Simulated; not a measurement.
System: SiO2.

The calculation's input:

```
crystal:
  lattice:
    - [0.0, 4.71625711, 7.3627753715]
    - [2.3595806657, 0.0, 7.3627753715]
    - [2.3595806657, 4.71625711, 0.0]
  atoms:
    - { symbol: Si, position: [0.56323108, 0.56323108, 0.93676892] }
    - { symbol: Si, position: [0.31323108, 0.31323108, 0.68676892] }
    - { symbol: Si, position: [0.68676892, 0.68676892, 0.31323108] }
    - { symbol: Si, position: [0.93676892, 0.93676892, 0.56323108] }
    - { symbol: O, position: [0.625, 0.125, 0.625] }
    - { symbol: O, position: [0.625, 0.625, 0.125] }
    - { symbol: O, position: [0.625, 0.625, 0.625] }
    - { symbol: O, position: [0.125, 0.625, 0.625] }
    - { symbol: O, position: [0.1865604, 0.8134396, 0.1865604] }
    - { symbol: O, position: [0.8134396, 0.1865604, 0.8134396] }
    - { symbol: O, position: [0.4365604, 0.0634396, 0.4365604] }
    - { symbol: O, position: [0.0634396, 0.4365604, 0.0634396] }
basis:
  ecutwfc: 500
kpoints:
  mp_grid: { grid: [6, 6, 6] }
hamiltonian:
  xc: r2scan
scf:
  occupations: { method: gaussian, width: 0.02 }
output:
  forces: true
  stress: true
  eigenvalues: true
  write_density: true
  write_potential: true
  elf: true
  volumetric_format: npy
relax:
  adjacent_minimum: "off"
  f_tol: 0.005
  max_steps: 80
  cell: { stress_tol: 0.05 }
```

Run with:

```sh
dft run input.yaml --threads 2 --pin off --max-ram 5120MiB --backend cpu --events-out ev --progress --plain --runs-dir out
```

Below, planes, directions and counts refer to the conventional cell (a = 4.71 Å, b = 9.43 Å, c = 14.73 Å, α = 90.00°, β = 90.00°, γ = 90.00°).

The fields are those of the run's last geometry, not of the input's.

Space group Fddd; a cell that goes back to a database of computed crystals (as listed there, or changed since), not necessarily the ambient phase.

Computed with DFT r2SCAN, scalar-relativistic, plane waves, PAW.

Predict the valence pseudo-density and electron localisation function between the atoms.

Si–O (1.62 Å): the density is about 1.3 e/Å³ at the midpoint; the ELF peaks at about 0.85 between the atoms: a polar covalent bond.

Does the calculation give a band gap?

It is gapped, with a Kohn–Sham gap of 6.4 eV on the k-point mesh, an upper bound to the gap of this method.

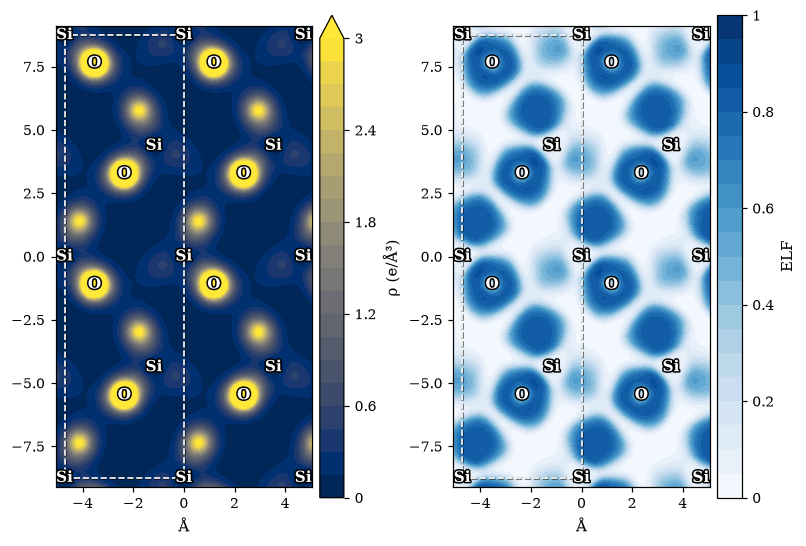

Computed valence pseudo-density and electron localisation function on the (011̄) plane of the conventional cell, in this order. Atoms just off the plane (O, 0.5 Å away) can leave unmarked features too.

The density is the valence pseudo-density of a PAW calculation; it isn't the true density close to the nuclei.

A run of the r2SCAN cell relaxation behind this (12 atoms in its input) took 2.5 min of wall time on 2 threads of AMD EPYC 7R43 (Zen 3), with a peak memory of 1.3 GiB. The host was shared with other jobs. The program was a development build.
